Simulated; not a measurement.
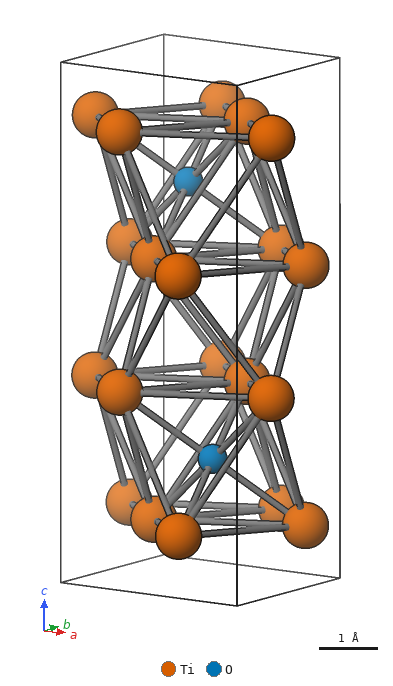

Structure drawing (ball-and-stick), viewed slightly off an axis. The conventional unit cell is outlined; an atom on or near a face, edge or corner is repeated at each equivalent position.

Cell parameters: a = 4.94 Å, b = 4.94 Å, c = 9.17 Å, α = 90.00°, β = 90.00°, γ = 120.00°.

Pairs joined by sticks: O–Ti up to 2.56 Å, Ti–Ti up to 2.94 Å (cut-off distances).

Which compound is drawn?

Ti$_{6}$O. The cell holds 12 Ti, 2 O, counting shared atoms by their share.

Name the space group.

P-31c (No. 163), with Ti on 12i and O on 2d.

The model was built from a structure based on an entry of the Crystallography Open Database. It was relaxed at fixed volume with DFT r2SCAN, scalar-relativistic, plane waves, PAW.

At this level of theory the run's own cell isn't at rest (compressed, at 16 GPa), so its distances can differ from those at equilibrium, the more so the softer the solid.

Cost: the r2SCAN fixed-volume relaxation behind this (14 atoms in its input) took 2.9 min of wall time on 4 threads of Intel Xeon Platinum 8488C (Sapphire Rapids), with a peak memory of 2.1 GiB. The host was shared, and the program was a development build.
